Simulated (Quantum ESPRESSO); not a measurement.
**Ge: single-point calculation**

The run: single-point calculation of Ge (Imma, 2 atoms in the cell). Method and program: Kohn-Sham DFT of a periodic cell, PBEsol, GBRV 1.5 PBEsol, no spin polarisation (Quantum ESPRESSO 7.5).

The structure derives from a Materials Project entry. The volume is scaled by 0.98.

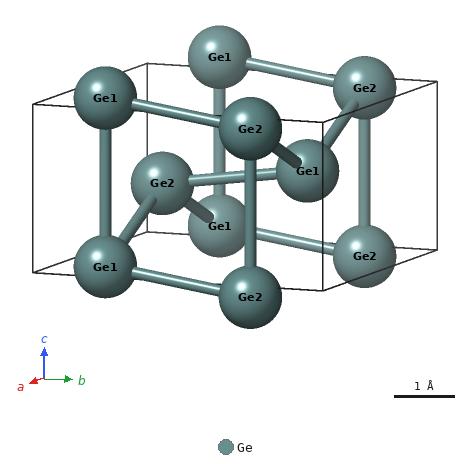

Figure 1. The input geometry (ball-and-stick view of the cell 2 times as large as that of the calculation, set on its symmetry axes, seen slightly off an axis; atoms are numbered from 1 in the order of the input). An atom can appear more than once, as a periodic image.

The input:
```
&CONTROL
  calculation = 'scf'
  prefix = 'pwscf'
  outdir = './tmp'
  pseudo_dir = './pseudo'
  tprnfor = .true.
  tstress = .true.
  disk_io = 'nowf'
/
&SYSTEM
  ibrav = 0
  nat = 2
  ntyp = 1
  ecutwfc = 45
  ecutrho = 360
  nbnd = 21
  occupations = 'smearing'
  smearing = 'fd'
  degauss = 0.00367493
/
&ELECTRONS
  conv_thr = 4d-10
  electron_maxstep = 120
  mixing_beta = 0.5
/
ATOMIC_SPECIES
Ge    72.6300 ge_pbesol_v1.4.uspp.F.UPF
CELL_PARAMETERS angstrom
  -2.4791465020    2.6330714371    1.4273027698
   2.4791465020   -2.6330714371    1.4273027698
   2.4791465020    2.6330714371   -1.4273027698
ATOMIC_POSITIONS crystal
Ge     0.3140570000    0.0640570000    0.2500000000
Ge     0.6859430000    0.9359430000    0.7500000000
K_POINTS automatic
11 11 11 0 0 0
```

Machine: 2 threads of Arm Neoverse V2, 24 GiB of memory available, shared host.

Command:
```bash
OMP_NUM_THREADS=1 mpirun -n 2 pw.x -nk 2 -in pw.in > pw.out
```

The program's output:
```
This program is part of the open-source Quantum ESPRESSO suite
     for quantum simulation of materials; please cite
         "P. Giannozzi et al., J. Phys.:Condens. Matter 21 395502 (2009);
         "P. Giannozzi et al., J. Phys.:Condens. Matter 29 465901 (2017);
         "P. Giannozzi et al., J. Chem. Phys. 152 154105 (2020);
          URL
     in publications or presentations arising from this work. More details at

     Message from routine setup:
     using ibrav=0 with symmetry is DISCOURAGED, use correct ibrav instead

     K-points division:     npool     =       2
     Subspace diagonalization in iterative solution of the eigenvalue problem:
     a serial algorithm will be used

     G-vector sticks info
     --------------------
     sticks:   dense  smooth     PW     G-vecs:    dense   smooth      PW
     Sum        1057     531    179                28947    10295    1981

     Using Slab Decomposition

     bravais-lattice index     =            0
     lattice parameter (alat)  =       7.3472  a.u.
     unit-cell volume          =     251.4997 (a.u.)^3
     number of atoms/cell      =            2
     number of atomic types    =            1
     number of electrons       =        28.00
     number of Kohn-Sham states=           21
     kinetic-energy cutoff     =      45.0000  Ry
     charge density cutoff     =     360.0000  Ry
     scf convergence threshold =      4.0E-10
     mixing beta               =       0.5000
     number of iterations used =            8  plain     mixing
     Exchange-correlation= SLA  PW   PSX  PSC
                           (   1   4  10   8   0   0   0)

     celldm(1)=   7.347226  celldm(2)=   0.000000  celldm(3)=   0.000000
     celldm(4)=   0.000000  celldm(5)=   0.000000  celldm(6)=   0.000000

     crystal axes: (cart. coord. in units of alat)
               a(1) = (  -0.637643   0.677233   0.367106 )
               a(2) = (   0.637643  -0.677233   0.367106 )
               a(3) = (   0.637643   0.677233  -0.367106 )

     reciprocal axes: (cart. coord. in units 2 pi/alat)
               b(1) = ( -0.000000  0.738298  1.362004 )
               b(2) = (  0.784138 -0.000000  1.362004 )
               b(3) = (  0.784138  0.738298  0.000000 )

     PseudoPot. # 1 for Ge read from file:
     ge_pbesol_v1.4.uspp.F.UPF
     Pseudo is Ultrasoft + core correction, Zval = 14.0
     Generated by new atomic code, or converted to UPF format
     Using radial grid of  873 points,  6 beta functions with:
                l(1) =   0
                l(2) =   0
                l(3) =   1
                l(4) =   1
                l(5) =   2
                l(6) =   2
     Q(r) pseudized with  8 coefficients,  rinner =    1.400   1.400   1.400
                                                       1.400   1.400

     atomic species   valence    mass     pseudopotential
     Ge               14.00    72.63000     Ge( 1.00)

      8 Sym. Ops., with inversion, found ( 4 have fractional translation)

   Cartesian axes

     site n.     atom                  positions (alat units)
         1        Ge     tau(   1) = (   0.0000000   0.3386165   0.0470314  )
         2        Ge     tau(   2) = (   0.6376431   0.3386165   0.3200746  )

     number of k points=   216  Fermi-Dirac smearing, width (Ry)=  0.0037

     Number of k-points >= 100: set verbosity='high' to print them.

     Dense  grid:    28947 G-vectors     FFT dimensions: (  48,  45,  48)

     Smooth grid:    10295 G-vectors     FFT dimensions: (  32,  32,  32)

     Initial potential from superposition of free atoms

     starting charge      27.9984, renormalised to      28.0000
     Starting wfcs are   18 randomized atomic wfcs +    3 random wfcs

     Self-consistent Calculation

     iteration #  1     ecut=    45.00 Ry     beta= 0.50
     Davidson diagonalization with overlap
     ethr =  1.00E-02,  avg # of iterations =  4.2

     Threshold (ethr) on eigenvalues was too large:
     Diagonalizing with lowered threshold

     Davidson diagonalization with overlap
     ethr =  2.80E-05,  avg # of iterations =  4.7

     total energy              =    -426.35521882 Ry
     estimated scf accuracy    <       0.00806704 Ry

     iteration #  2     ecut=    45.00 Ry     beta= 0.50
     Davidson diagonalization with overlap
     ethr =  2.88E-05,  avg # of iterations =  1.0

     total energy              =    -426.35567037 Ry
     estimated scf accuracy    <       0.00125680 Ry

     iteration #  3     ecut=    45.00 Ry     beta= 0.50
     Davidson diagonalization with overlap
     ethr =  4.49E-06,  avg # of iterations =  1.2

     total energy              =    -426.35569550 Ry
     estimated scf accuracy    <       0.00010114 Ry

     iteration #  4     ecut=    45.00 Ry     beta= 0.50
     Davidson diagonalization with overlap
     ethr =  3.61E-07,  avg # of iterations =  1.2

     total energy              =    -426.35569827 Ry
     estimated scf accuracy    <       0.00000077 Ry

     iteration #  5     ecut=    45.00 Ry     beta= 0.50
     Davidson diagonalization with overlap
     ethr =  2.75E-09,  avg # of iterations =  3.3

     total energy              =    -426.35569857 Ry
     estimated scf accuracy    <       0.00000011 Ry

     iteration #  6     ecut=    45.00 Ry     beta= 0.50
     Davidson diagonalization with overlap
     ethr =  3.88E-10,  avg # of iterations =  2.1

     total energy              =    -426.35569861 Ry
     estimated scf accuracy    <       0.00000001 Ry

     iteration #  7     ecut=    45.00 Ry     beta= 0.50
     Davidson diagonalization with overlap
     ethr =  4.97E-11,  avg # of iterations =  2.0

     End of self-consistent calculation

     Number of k-points >= 100: set verbosity='high' to print the bands.

     the Fermi energy is    10.8518 ev

!    total energy              =    -426.35569861 Ry
     estimated scf accuracy    <          2.9E-10 Ry
     smearing contrib. (-TS)   =      -0.00044714 Ry
     internal energy E=F+TS    =    -426.35525147 Ry

     The total energy is F=E-TS. E is the sum of the following terms:
     one-electron contribution =    -231.55037818 Ry
     hartree contribution      =     144.16392451 Ry
     xc contribution           =    -115.25728273 Ry
     ewald contribution        =    -223.71151507 Ry

     convergence has been achieved in   7 iterations

     Forces acting on atoms (cartesian axes, Ry/au):

     atom    1 type  1   force =    -0.00000000   -0.00000000    0.00222029
     atom    2 type  1   force =     0.00000000    0.00000000   -0.00222029

     Total force =     0.003140     Total SCF correction =     0.000021

     Computing stress (Cartesian axis) and pressure

          total   stress  (Ry/bohr**3)                   (kbar)     P=      -12.66
  -0.00000264  -0.00000000  -0.00000000           -0.39       -0.00       -0.00
  -0.00000000  -0.00014796  -0.00000000           -0.00      -21.77       -0.00
  -0.00000000  -0.00000000  -0.00010755           -0.00       -0.00      -15.82

=------------------------------------------------------------------------------=
   JOB DONE.
=------------------------------------------------------------------------------=
```

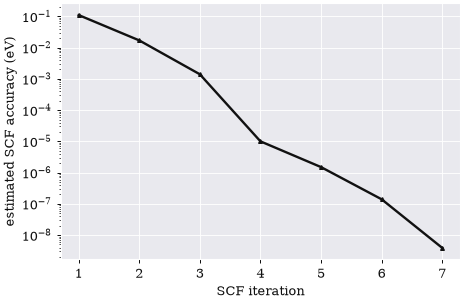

Figure 2. Convergence of the self-consistent field: estimated SCF accuracy against the iteration. The field takes 7 iterations in all.

Summary:

```tsv
quantity	value
outcome	converged
space group (tolerance 0.01 Å)	Imma (74)
electrons treated	28
free energy	−5800.8648 eV
Fermi energy	10.852 eV
gap on the k-point mesh	none (metallic)
pressure	−1.27 GPa
largest force (length of the vector)	0.057 eV/Å
wall time	27 s (CPU time 54 s)
peak memory	0.28 GiB
```
